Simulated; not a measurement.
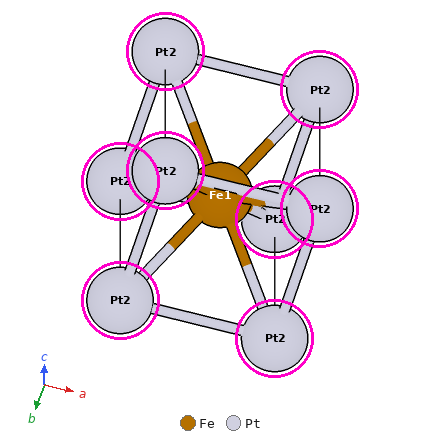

The system is FePt (P4/mmm, No. 123; 2 atoms in the cell); the picture shows the reference structure. 
- Atom Pt2 is moved over a plane while all other atoms and the cell stay fixed (its periodic images move with it) (x along [1 0 0], y along [0 1 0], z along [0 0 1] of the conventional cell).
- The first coordinate is: shift of Pt2 along x; the second: shift of Pt2 along z.
- The scan uses a 5 × 5 grid; 8 points were computed and 13 follow by symmetry. At 4 points there is no value.
- Energies: meV per cell, counted from the lowest grid point.
- The reference cell is the one listed in the database, not relaxed at this level.
- The calculation used DFT PBEsol, scalar-relativistic, plane waves, PAW. Settings: cutoff 420 eV, k-mesh 18×18×14 in the order of the run's cell vectors, gaussian smearing 0.15 eV, spin-polarised.

Its coordinates:

```yaml
crystal:
  lattice:
    - [2.72165, 0.00000, 0.00000]
    - [0.00000, 2.72165, 0.00000]
    - [0.00000, 0.00000, 3.70000]
  atoms:
    - { symbol: Fe, position: [0.50000, 0.50000, 0.50000] }
    - { symbol: Pt, position: [0.00000, 0.00000, 0.00000] }
```

Range: shift of Pt2 along x from −0.2 to 0.2 Å; shift of Pt2 along z from −0.2 to 0.2 Å.

Q: Predict the map.

A: The lowest grid point is at shift of Pt2 along x = 0.0 Å, shift of Pt2 along z = 0.0 Å. It is the only kind of minimum in the scanned range. The highest grid point, shift of Pt2 along x = −0.2 Å, shift of Pt2 along z = −0.2 Å, lies 286 meV above the lowest. Fitted over the points near the minimum, the curvatures are about 4.2 and 8.4 eV/Å² along the soft and the stiff direction.

```tsv
shift of Pt2 along z ↓, shift of Pt2 along x →	−0.2	−0.1	0.0	0.1	0.2
0.2	286	202	174	202	286
0.1	135	–	43	–	135
0.0	85	21	0	21	85
−0.1	135	–	43	–	135
−0.2	286	202	174	202	286
```

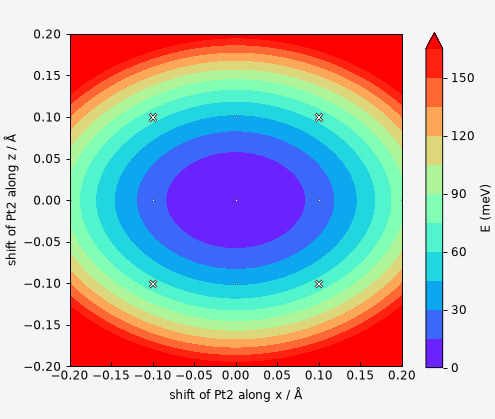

Drawn: filled contours, crosses at grid points without a value, dots at the grid points, one colour for all values above the top of the scale. Between grid points the surface is interpolated.
